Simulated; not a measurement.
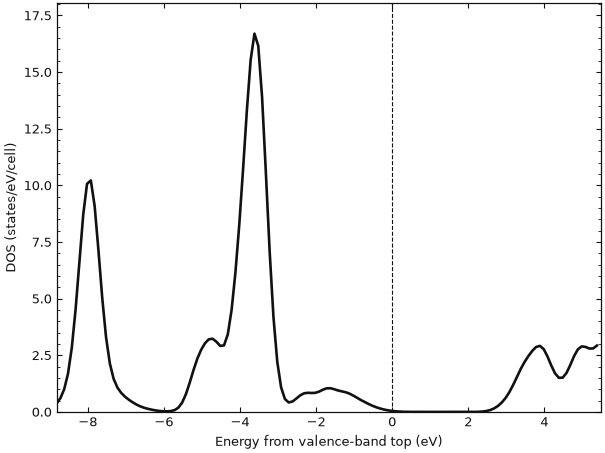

Density of states. Energies are counted from the top of the valence band. The DOS curve is built from the levels of the k mesh with Gaussians 0.55 eV wide, which also blur the band edges; ripples of that width can come from the mesh.

System: cubic perovskite-type CsPbF3, space group Pm-3m (No. 221), 5 atoms in the cell, relaxed with r2SCAN.

```xyz
5
Lattice="4.8343 0.0000 0.0000 0.0000 4.8343 0.0000 0.0000 0.0000 4.8343" Properties=species:S:1:pos:R:3 pbc="T T T"
Cs    2.4172    2.4172    2.4172
Pb    0.0000    0.0000    0.0000
F     2.4172    0.0000    0.0000
F     0.0000    2.4172    0.0000
F     0.0000    0.0000    2.4172
```

Method: PBE, built-in PAW set, no spin polarisation, no spin-orbit coupling, 6×6×6 k mesh, 420 eV cutoff.

Question: Metal or insulator, going by the density of states?

Answer: There is a gap; over the k points computed it is 2.79 eV (direct to within 0.02 eV).

Question: Where is the tallest peak of the filled states in the window?

Answer: Within the window shown, the tallest peak of the filled states lies 3.6 eV under the valence-band top, at about 17 states per eV and cell.

Spin-orbit coupling is left out, which matters for Pb.

The PBE band structure behind this (5 atoms in its input) needed 3.4 s on 2 threads of AMD EPYC 7R13 (Zen 3). The command was `dft run input.yaml --threads 2 --pin off --max-ram 29491MiB --backend cpu --events-out ev --progress --plain --runs-dir out`. The host was shared, so the time is rough. The program was a development build.
